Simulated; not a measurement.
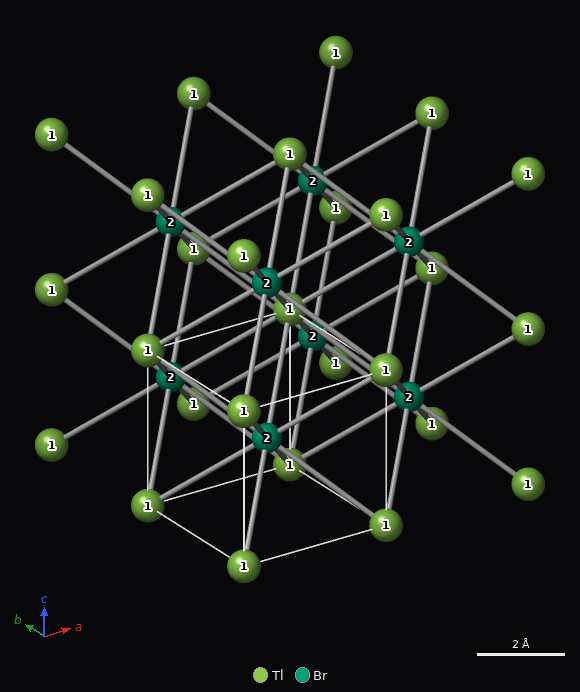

The starting point is a crystal of TlBr (set up in Pm-3m). A ball-and-stick model of the cell of the calculation, repeated 2 × 2 × 2 with one cell outlined, seen from a free direction.

Computed with an electronic-structure code, DFT PBE+D3(BJ), scalar-relativistic, plane waves, PAW. Settings: plane-wave cutoff 420 eV; k-point mesh 8 × 8 × 8; occupations gaussian; smearing width 0.02 eV; no spin polarisation.

The variant: All lengths are scaled by −3.1 % (volume −9.0 %), the atoms keeping their fractional coordinates. No relaxation follows.

> What does the calculation give for the changed structure?

It costs 20.5 meV per atom. The pressure goes from 0.0 to 2.7 GPa. All forces vanish by symmetry. The gap on the k-mesh goes from 1.86 to 1.58 eV. Near-neighbour distances before and after: Br–Tl 3.447 → 3.340 Å. The space group stays Pm-3m (No. 221).

The changed structure in the same view:

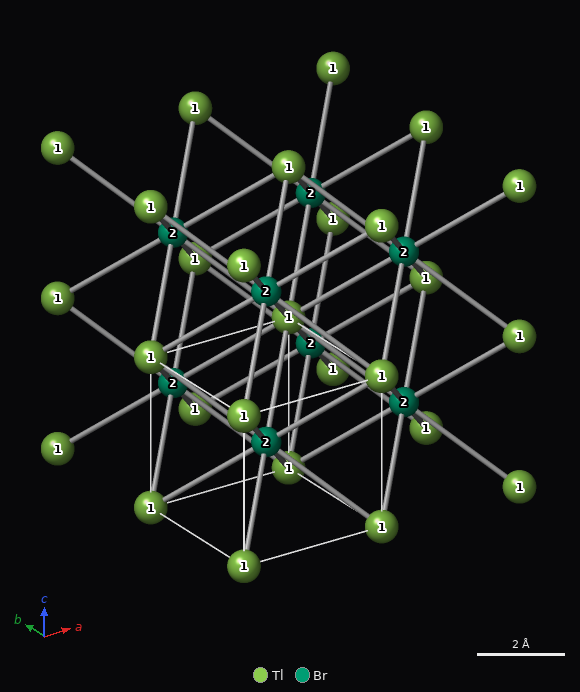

Wall-clock times with 2 atoms in the input: PBE+D3(BJ) single point, 1.3 s; PBE+D3(BJ) cell relaxation, 2.4 s. They ran on one thread of Intel Xeon 6975P-C (Granite Rapids). Each time covers all that its run computed. The hosts were shared, so the times are rough. The program was a development build.
